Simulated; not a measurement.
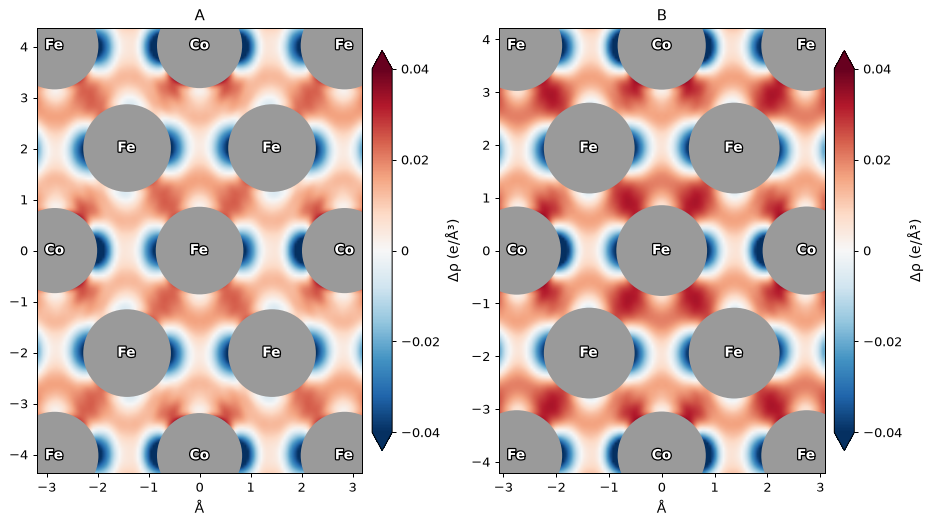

Fe7Co: deformation density on the (110) plane of the conventional cell at two volumes, with the same fractional coordinates and one colour scale. Grey discs cover the cores. Panel B has 90 % of the volume of panel A.

Space group Im-3m; spin-polarised. The cell comes from a database of computed structures, not from a measurement.

Theory: DFT PBE, scalar-relativistic, plane waves, PAW.

Question: How do bonds, bonding charge and pressure respond to this change of volume?

Answer: From A to B, Fe–Fe goes from 2.46 to 2.38 Å, and Δρ at its midpoint from +0.02 to +0.03 e/Å³. From A to B, Co–Fe goes from 2.46 to 2.38 Å, and Δρ at its midpoint from +0.017 to +0.02 e/Å³. The pressure is 0 GPa in A and 24 GPa in B. The rearranged charge is 0.10 e an atom in A and 0.11 e in B. The net moment is 18.39 μB a cell in A and 16.73 μB in B.

Run times: of two timed runs behind this (inputs of 8 atoms), the shorter took 2.1 min of wall time and the longer 2.5 min, on 2 threads of Arm Neoverse N1. The hosts were shared, so the times are rough. The program was a development build.
